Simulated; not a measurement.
System: VRu.

Input file:

```
crystal:
  lattice:
    - [2.9599983965, 0.0, 0.0]
    - [0.0, 2.9599983965, 0.0]
    - [0.0, 0.0, 6.179996652]
  atoms:
    - { symbol: V, position: [0.5, 0.5, 0.25], spin: 1.0 }
    - { symbol: Ru, position: [0.0, 0.0, 0.0] }
    - { symbol: V, position: [0.5, 0.5, 0.75], spin: -1.0 }
    - { symbol: Ru, position: [0.0, 0.0, 0.5] }
basis:
  ecutwfc: 420
  ecutrho_ratio: 4
kpoints:
  mp_grid: { grid: [12, 12, 6] }
hamiltonian:
  xc: pbe
scf:
  occupations: { method: gaussian, width: 0.05 }
output:
  forces: true
  stress: true
  eigenvalues: true
  populations: true
  write_density: true
  write_potential: true
  elf: true
  volumetric_format: npy
magnetization:
  spin_polarized: true
```

Launched as:

```sh
dft run input.yaml --threads 4 --pin off --max-ram 9216MiB --backend cpu --events-out ev --progress --plain --runs-dir out
```

Space group P4/mmm; started from the VRu prototype; spin-polarised.

The calculation used an electronic-structure code, DFT PBE, scalar-relativistic, plane waves, PAW.

### What can the converged valence pseudo-density and electron localisation function tell about the bonding?

V–Ru (2.60 Å): ρ at the midpoint is about 0.38 e/Å³; the ELF is about 0.30 at the midpoint: no shared electron pair shows on this line.

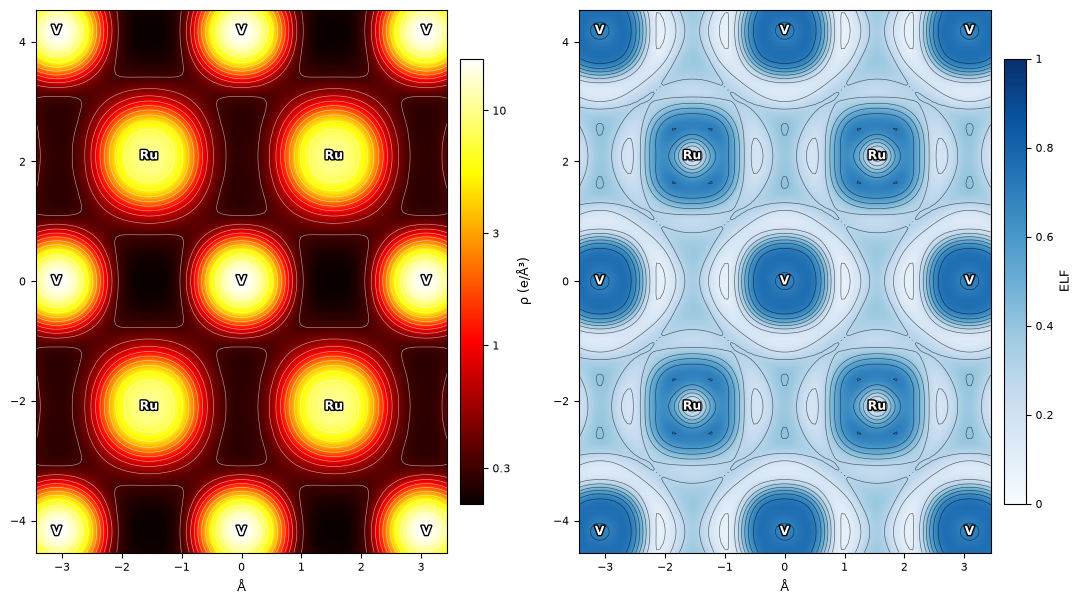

Computed valence pseudo-density and electron localisation function on the (110) plane of the calculation cell, in this order. 

Core electrons are frozen (PAW), and the valence fields are smoothed inside the atomic spheres.

The PBE single point behind this (4 atoms in its input) took 11 s on 4 threads of Arm Neoverse V2, with a peak memory of 0.61 GiB. The host was shared, and the program was a development build.
